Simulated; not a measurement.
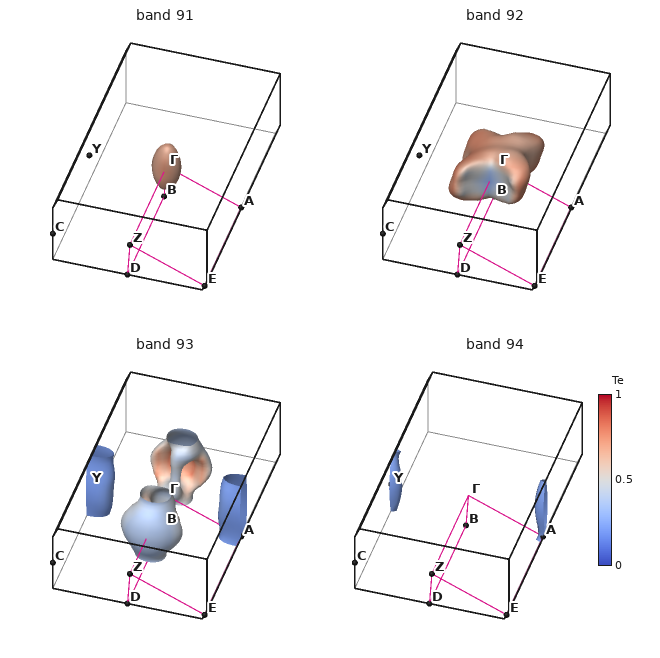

Fermi surface of Te2Mo (P2_1/m), coloured by the weight of the states on Te (Voronoi cells).

Level of theory: DFT PBE, scalar-relativistic, plane waves, PAW; levels and slopes on a dense k mesh at the converged density. No spin polarisation. Mesh 14×24×6, interpolated with the band slopes. The geometry was not relaxed.

Question: On which elements do the states at the Fermi level lie?

Answer: Band 91: Te (66 %) and Mo (34 %). Band 92: Te (65 %) and Mo (35 %). Band 93: Mo (57 %) and Te (43 %). Band 94: Mo (74 %) and Te (26 %).

Spin-orbit coupling is left out; with Te and Mo it can split, shift or remove sheets.

The run behind this (12 atoms in its input) took 12 min (wall time) on 4 threads of Arm Neoverse N1, with a peak memory of 6.6 GiB. The host was shared with other jobs. The program was a development build.
